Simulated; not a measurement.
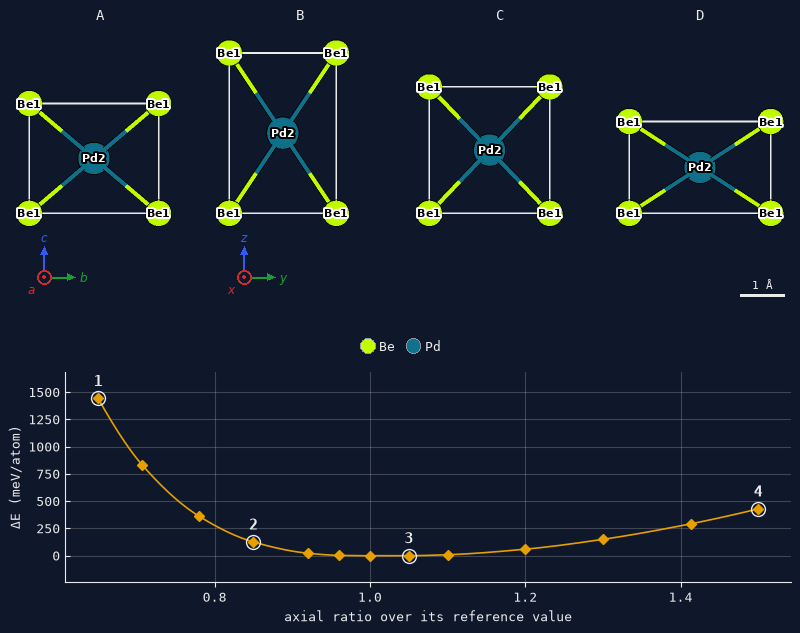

Solid BePd (Pm-3m): the ratio of the cell's length along z to its lengths across, counted as 1 for the reference, is changed at fixed volume (a tetragonal or Bain path), with the atoms kept at their fractional coordinates. x, y and z are the Cartesian axes of the input. The frames are shuffled; the numbered points of the plot belong to them. Style: ball-and-stick. Shown: the cell of the calculation, along the a axis.

Method: DFT PBEsol, scalar-relativistic, plane waves, PAW. Settings: plane-wave cutoff 420 eV; k-point mesh 18 × 18 × 18; occupations gaussian; smearing width 0.15 eV; no spin polarisation. Energies (free energies at the smearing named) are counted from the cell as listed in its source, which wasn't relaxed.

### Which frame belongs to which numbered point?

Point 1 is frame D (the relative ratio 0.65, 1443 meV/atom); 2 is frame A (the relative ratio 0.85, 126 meV/atom); 3 is frame C (the relative ratio 1.05, 0 meV/atom); 4 is frame B (the relative ratio 1.50, 430 meV/atom). The lowest computed point lies at the relative ratio 1.00 (0 meV/atom). The end points stand at 1443 meV/atom (0.65) and 430 meV/atom (1.50). The unrelaxed reference is under a pressure of −3.0 GPa. The distortion takes the space group from Pm-3m to P4/mmm. At the relative ratio 1.50 the cell of the drawing goes a 2.813 → 2.457 Å, b 2.813 → 2.457 Å, c 2.813 → 3.686 Å.

Cost: 13 of the runs behind this (PBEsol single point; inputs of 2 atoms) took 3.6 to 9.6 s of wall time each (median 6.7 s), on one thread of Arm Neoverse V2. Launch command: `dft run input.yaml --threads 1 --pin off --max-ram 2560MiB --backend cpu --events-out ev --progress --plain --runs-dir out`. The hosts were shared, so the times are rough. The program was a development build.
